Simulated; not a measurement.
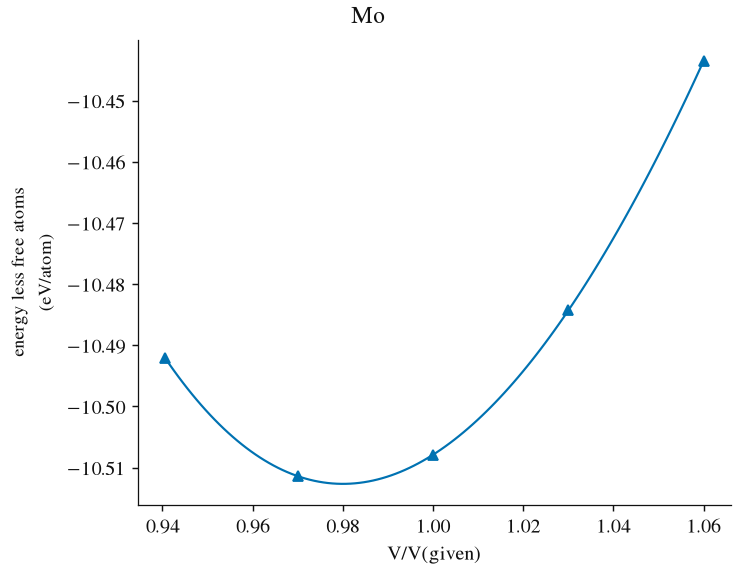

The picture above shows the energy less free atoms against V/V(given) for Mo, space group Fm-3m (No. 225).

Starting cell:
```xyz
1
Lattice="0.0000 2.0150 2.0150 2.0150 0.0000 2.0150 2.0150 2.0150 0.0000" Properties=species:S:1:pos:R:3 pbc="T T T"
Mo    0.0000    0.0000    0.0000
```

Computed with an electronic-structure code: periodic Kohn-Sham DFT of a crystal at fixed atoms, scaled to the stated factor times the given cell; pressure positive in compression, energy less spherical unpolarised free atoms. Level: PBE.

method all-electron LAPW; relativity scalar; k mesh 17×17×17; occupations Fermi–Dirac; smearing width 0.08 eV; basis error target 0.25 (meV/atom); nucleus Gaussian.

V(given) is 16.36 Å³/atom.

From this curve and the settings, what does the calculation give for the pressure at the same points?

The pressure falls from 10.6 GPa at V/V(given) 0.941 to −15.8 GPa at 1.060, and changes sign near 0.981.

| V/V(given) | pressure (GPa) |
| --- | --- |
| 0.941 | 10.6 |
| 0.970 | 2.5 |
| 1.000 | −4.6 |
| 1.030 | −10.7 |
| 1.060 | −15.8 |

Timing: 5 timed runs behind this took 8.2 to 10 s of wall time each (median 8.5 s), on one thread (processor not recorded). The program was a development build.
